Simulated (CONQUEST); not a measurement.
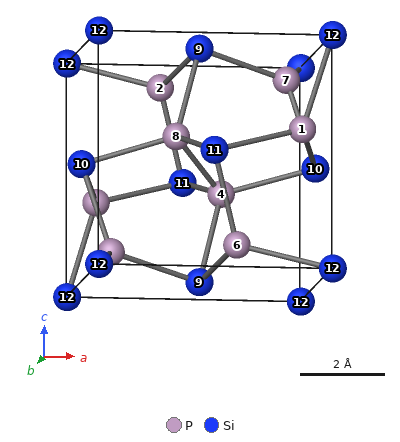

The structure (ball-and-stick view of the cell of the calculation, seen at an oblique angle; atoms are numbered from 1 in the order of the input). Near neighbours in the crystal (not all of them lie inside the picture): P has 1 P at 2.15 to 2.18 Å and 3 Si at 2.35 to 2.41 Å; Si has 6 P at 2.35 to 2.41 Å.

Run report: SiP2, converge calculation

SiP2 (P1, 12 atoms in the cell), computed with Kohn-Sham DFT of a periodic cell, PBEsol, PseudoDojo NC PBEsol, no spin polarisation (CONQUEST 1.3).

The structure derives from an entry of the Crystallography Open Database. It belongs to a series of runs on one base structure; here: scf_tolerance = 1e-06.

Log
```
Simulation cell dimensions:    10.7355 a0 x    10.7355 a0 x    10.7355 a0

      Atomic coordinates (a0)
         Atom         X         Y         Z  Species
            1    9.5542    1.2013    6.5418        1
            2    4.1618    9.5594    9.5326        1
            3    1.1691    4.1923    1.1701        1
            4    6.5508    6.5661    4.2669        1
            5    1.2122    9.5518    4.1928        1
            6    6.5335    1.1430    1.1643        1
            7    9.5407    6.5163    9.5588        1
            8    4.1634    4.2058    6.5390        1
            9    5.3923    5.3751    0.0255        2
           10   10.7098    5.3376    5.3433        2
           11    5.3504   10.7304    5.3507        2
           12    0.0436   10.7071   10.7295        2

         Monkhorst-Pack mesh:   4 x   4 x   4 gamma-centred
        This calculation includes non-local pseudopotentials,
         with a maximum core radius of      7.03599865

    Job title: SiP2
    Job to be run: static calculation

    Ground state search:
      Support functions represented with PAO basis
      1:1 PAO to SF mapping
      Non-spin-polarised electrons
      Solving for the K matrix using diagonalisation
      Using Fermi-Dirac smearing

    Integration grid size:     60 x   60 x   60

    Integration grid spacing:  0.179 a0 x 0.179 a0 x 0.179 a0

    Number of species:  2
    --------------------------------------------------------
    |   #  mass (au)  Charge (e)  SF Rad (a0)  NSF  Label  |
    --------------------------------------------------------
    |   1     30.970       5.000        6.978   13  P      |
    |   2     28.090       4.000        7.336   13  Si     |
    --------------------------------------------------------
          SCF tolerance:                 0.00000100
          SCF iterations:               100

    LibXC version:  6. 2. 2
    Using the GGA functional Perdew, Burke & Ernzerhof SOL
    Using the GGA functional Perdew, Burke & Ernzerhof SOL

           radial cut-off to be used is taken to be max PAO cut-off radius for this species:    6.725484

           greatest ang. mom. for making density from PAOs:  2

           radial cut-off to be used is taken to be max PAO cut-off radius for this species:    7.035999

           greatest ang. mom. for making density from PAOs:  2
    Minimum blocs/proc is     3375. Maximum blocs/proc is     3375
    set_atom_dens: In set_atomic_density, electrons :      56.000000000000
 matrix_size & matrix_size_padH =          156         156

    Screened ion int: energy:     -50.364723611556 Ha

    new_SC_potl: Starting.  Tolerance:  0.10000E-05

    PulayMixSC: Starting Pulay mixing, A_up =  0.500 A_dn =  0.500
    PulayMixSC: Spin non-polarised calculation.
          Harris-Foulkes Energy            :       -72.351687864522461 Ha
          GroundState Energy (E-(1/2)TS)   :       -72.351921916898505 Ha
          Free Energy (E-TS)               :       -72.352155969274534 Ha
          DFT Total Energy                 :       -72.327179129092826 Ha
          Total number of electrons        :        55.999999999999204
    PulayMixSC: Pulay iteration     1 residual:              0.26045E-02
          Harris-Foulkes Energy            :       -72.335699743420065 Ha
          GroundState Energy (E-(1/2)TS)   :       -72.335965209521731 Ha
          Free Energy (E-TS)               :       -72.336230675623398 Ha
          DFT Total Energy                 :       -72.332006805190559 Ha
          Total number of electrons        :        56.000059838917998
    PulayMixSC: Pulay iteration     2 residual:              0.11796E-02
          Harris-Foulkes Energy            :       -72.332481104480763 Ha
          GroundState Energy (E-(1/2)TS)   :       -72.332776556886131 Ha
          Free Energy (E-TS)               :       -72.333072009291513 Ha
          DFT Total Energy                 :       -72.332273211226109 Ha
          Total number of electrons        :        56.000112682261879
    PulayMixSC: Pulay iteration     3 residual:              0.13480E-03
          Harris-Foulkes Energy            :       -72.332394382135789 Ha
          GroundState Energy (E-(1/2)TS)   :       -72.332697330451424 Ha
          Free Energy (E-TS)               :       -72.333000278767059 Ha
          DFT Total Energy                 :       -72.332319434902104 Ha
          Total number of electrons        :        56.000119034036544
    PulayMixSC: Pulay iteration     4 residual:              0.47004E-04
          Harris-Foulkes Energy            :       -72.332389843051104 Ha
          GroundState Energy (E-(1/2)TS)   :       -72.332690941870496 Ha
          Free Energy (E-TS)               :       -72.332992040689874 Ha
          DFT Total Energy                 :       -72.332332035068575 Ha
          Total number of electrons        :        56.000119259872449
    PulayMixSC: Pulay iteration     5 residual:              0.30711E-04
          Harris-Foulkes Energy            :       -72.332376220375579 Ha
          GroundState Energy (E-(1/2)TS)   :       -72.332676553769815 Ha
          Free Energy (E-TS)               :       -72.332976887164051 Ha
          DFT Total Energy                 :       -72.332375959193442 Ha
          Total number of electrons        :        56.000120378225837
    PulayMixSC: Pulay iteration     6 residual:              0.28109E-05
          Harris-Foulkes Energy            :       -72.332375805295385 Ha
          GroundState Energy (E-(1/2)TS)   :       -72.332676156280868 Ha
          Free Energy (E-TS)               :       -72.332976507266352 Ha
          DFT Total Energy                 :       -72.332375746013042 Ha
          Total number of electrons        :        56.000120527187114
    PulayMixSC: Pulay iteration     7 residual:              0.12434E-05
          Harris-Foulkes Energy            :       -72.332375890138252 Ha
          GroundState Energy (E-(1/2)TS)   :       -72.332676218739692 Ha
          Free Energy (E-TS)               :       -72.332976547341133 Ha
          DFT Total Energy                 :       -72.332375881614922 Ha
          Total number of electrons        :        56.000119865170205
    PulayMixSC: Pulay iteration     8 residual:              0.53096E-06
    PulayMixSC: Reached SCF tolerance of  0.53096E-06 after      8 iterations
      | Number of electrons      =        56.000120
      |* band energy as 2Tr[K.H] =       -23.511698805901446 Ha
      |  screened ion-ion energy =       -50.364723611556137 Ha
      |  Ha correction           =        -0.416377102540823 Ha
      |  XC correction           =         1.960420701625246 Ha
      | GS Energy as E-(1/2)TS   =       -72.332676218739692 Ha
      | Free Energy as E-TS      =       -72.332976547341133 Ha
      |* Harris-Foulkes energy   =       -72.332375890138252 Ha
      |* DFT total energy        =       -72.332375881614922 Ha
      |  estimated accuracy      =        -0.000000008523330 Ha

    force: Forces on atoms (Ha/a0)
    force:  Atom   X              Y              Z
    force:     1  -0.0001835034  -0.0045930512   0.0002391801
    force:     2   0.0034003814  -0.0030044547  -0.0002379607
    force:     3   0.0029680350  -0.0035859064   0.0023352576
    force:     4   0.0003370296  -0.0001911875  -0.0101916154
    force:     5  -0.0056781529  -0.0008826448  -0.0008758549
    force:     6   0.0036208995   0.0041593189   0.0019144377
    force:     7   0.0009015551   0.0046757517  -0.0031908730
    force:     8  -0.0006921364  -0.0049922491   0.0050246443
    force:     9  -0.0037425747  -0.0014799249   0.0007996452
    force:    10   0.0025471664   0.0035303482   0.0020642843
    force:    11   0.0027868067   0.0040296714   0.0013618713
    force:    12  -0.0062507519   0.0023200585   0.0008305406

    force: Maximum force :        0.01019162(Ha/a0) on atom         4 in z direction
    force: Force Residual:        0.00602353 Ha/a0
    force: Total stress:         -3.33588203    -0.09992224     0.07768095 GPa
                            -0.09992224    -2.97041567     0.30409927
                             0.07768095     0.30409927    -2.86834855
    force: Average pressure:      3.05821542 GPa

    force: Finished force
    get_E_and_F: Change in energy during last step of electronic optimisation: -0.84843E-07

    BIBLIOGRAPHY: Please consider citing the following references in the conquest.bib file

    CONQUEST:         Bowler2002pt, Miyazaki2004, Nakata2020
    Basis:            Bowler2019
    DM:               Bowler:2006xr
    Pseudopotentials: Hamann2013, Bowler2019
    XC references from LibXC:
```

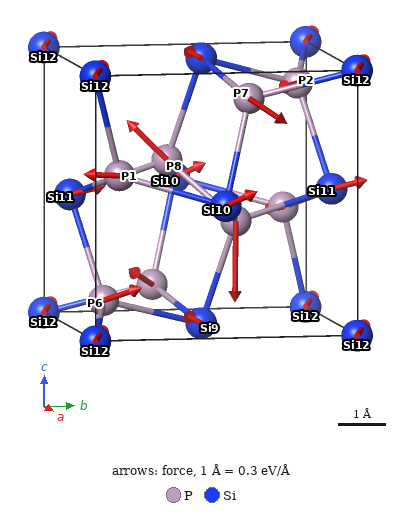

Forces on the atoms as red arrows (ball-and-stick view of the cell of the calculation, seen slightly off an axis; atoms are numbered from 1 in the order of the input). The largest act on P4 (0.52 eV/Å); P8 (0.37 eV/Å); Si12 (0.35 eV/Å); P5, P6 (0.30 eV/Å), among others. The geometry is not a stationary point of this energy.

This output came from the following input.

The input
```
IO.Title SiP2
IO.Coordinates coords.dat
IO.FractionalAtomicCoords T
IO.Iprint 2
IO.Iprint_init 1
General.NumberOfSpecies 2
General.PseudopotentialType hamann
AtomMove.TypeOfRun static
AtomMove.FullStress T
Grid.GridCutoff 120
DM.SolutionMethod diagon
Diag.MPMesh T
Diag.GammaCentred T
Diag.MPMeshX 4
Diag.MPMeshY 4
Diag.MPMeshZ 4
Diag.kT 0.00183747
minE.SCTolerance 1e-06
SC.MaxIters 100
IO.AtomChargeOutput T
%block ChemicalSpeciesLabel
1 30.970 P
2 28.090 Si
%endblock
```

Launch command:
```bash
OMP_NUM_THREADS=1 Conquest
```

Summary

- outcome: converged
- space group (tolerance 0.01 Å): P1 (1)
- electrons treated: 56
- free energy: −1968.2806 eV
- Fermi energy of the self-consistent step: −4.708 eV
- gap on the k-point mesh: none (metallic)
- pressure: 3.06 GPa
- largest force (length of the vector): 0.524 eV/Å
- hardware: 1 thread of AMD EPYC (Zen 3), 16 GiB of memory available, shared host
- wall time: 1.8 min
- peak memory: 1.6 GiB
